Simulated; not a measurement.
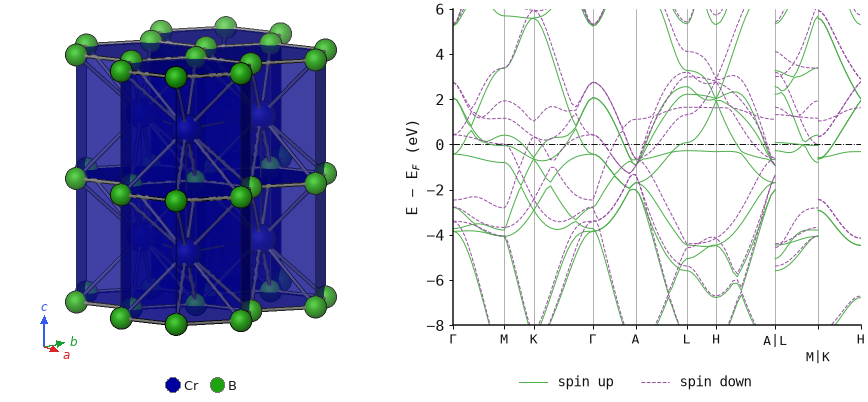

Band structure, beside the structure. Energies are counted from the Fermi level.

The material is AlB2-type CrB₂, space group P6/mmm (No. 191), 3 atoms in the cell; a = 2.970 Å, c = 3.070 Å (hexagonal axes).

PBE, built-in PAW, collinear spin, ferromagnetic start, no spin-orbit coupling, 10×10×9 k mesh, 420 eV cutoff, Fermi-Dirac smearing of 0.05 eV.

> Is there a gap at the Fermi level?

A metal: bands cross the Fermi level along this path.

The run ends ferromagnetic, with 1.24 μB a cell. A cell with one magnetic atom can't hold antiferromagnetic order, which such compounds often take. The k mesh is thin for a metal, so its Fermi level is uncertain. The cell is at −4 GPa in this functional. Bands are joined in order of energy, so crossings between the computed points show as kinks or gaps.

Run time: the PBE band structure behind this (3 atoms in its input) needed 3 s of wall time on 2 threads of Intel Xeon Platinum 8488C (Sapphire Rapids), with a peak memory of 0.39 GiB. The host was shared, and the program was a development build.
